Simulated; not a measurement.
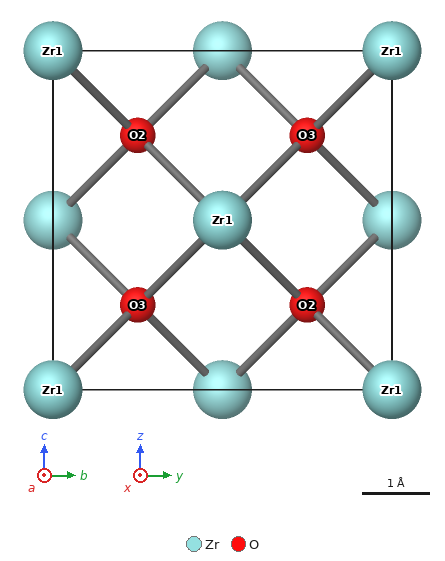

Crystalline ZrO2 (Fm-3m): the cell is strained in shear in the yz plane, with the atoms kept at their fractional coordinates. x, y and z are the Cartesian axes of the input. The picture shows the reference cell. The picture is a ball-and-stick view of the conventional cell (4 times the calculation's cell), seen along the a axis. Lengths and directions refer to the drawn axes.

The calculation used an electronic-structure code, DFT PBE, scalar-relativistic, plane waves, PAW. Set-up: plane-wave cutoff 420 eV; k-point mesh 8 × 8 × 8; occupations gaussian; smearing width 0.05 eV; no spin polarisation. Energies (free energies at the smearing named) are counted from the cell as listed in its source, which wasn't relaxed.

Input file:
```yaml
crystal:
  lattice:
    - [0.0, 2.535, 2.535]
    - [2.535, 0.0, 2.535]
    - [2.535, 2.535, 0.0]
  atoms:
    - { symbol: Zr, position: [0.0, 0.0, 0.0] }
    - { symbol: O, position: [0.25, 0.25, 0.25] }
    - { symbol: O, position: [0.75, 0.75, 0.75] }
basis:
  ecutwfc: 420
kpoints:
  mp_grid: { grid: [8, 8, 8] }
hamiltonian:
  xc: pbe
scf:
  occupations: { method: gaussian, width: 0.05 }
output:
  forces: true
  stress: true
  eigenvalues: true
```

Launched with:
```bash
dft run input.yaml --threads 1 --pin off --max-ram 2560MiB --backend cpu --events-out ev --progress --plain --runs-dir out
```

Q: Give the energy at each point (the strain: −0.1000, −0.0750, −0.0500, −0.0250, 0.0000, 0.0125, 0.0250, 0.0375, 0.0500, 0.0625, 0.0750, 0.0875, 0.1000).

A:
| engineering shear strain | energy change (meV/atom) |
| --- | --- |
| −0.1000 | 34.5 |
| −0.0750 | 19.1 |
| −0.0500 | 8.4 |
| −0.0250 | 2.0 |
| 0.0000 | 0.0 |
| 0.0125 | 0.5 |
| 0.0250 | 2.0 |
| 0.0375 | 4.7 |
| 0.0500 | 8.4 |
| 0.0625 | 13.2 |
| 0.0750 | 19.1 |
| 0.0875 | 26.2 |
| 0.1000 | 34.5 |

Points that are alike by symmetry were computed once.

Of the computed points the lowest is at the strain 0.00, 0.0 meV/atom. The unrelaxed reference is under a pressure of 6.8 GPa. The distortion takes the space group from Fm-3m to Immm. At the strain −0.10 the cell of the drawing goes b 5.070 → 5.076 Å, c 5.070 → 5.076 Å, α 90.0° → 95.7°.

Timing: 9 of the runs behind this (PBE single point; inputs of 3 atoms) took 1.2 to 2.4 s of wall time each (median 1.8 s), on one thread of Intel Xeon Platinum 8488C (Sapphire Rapids) or Intel Xeon at 2.7 GHz. The hosts were shared with other jobs. The program was a development build.
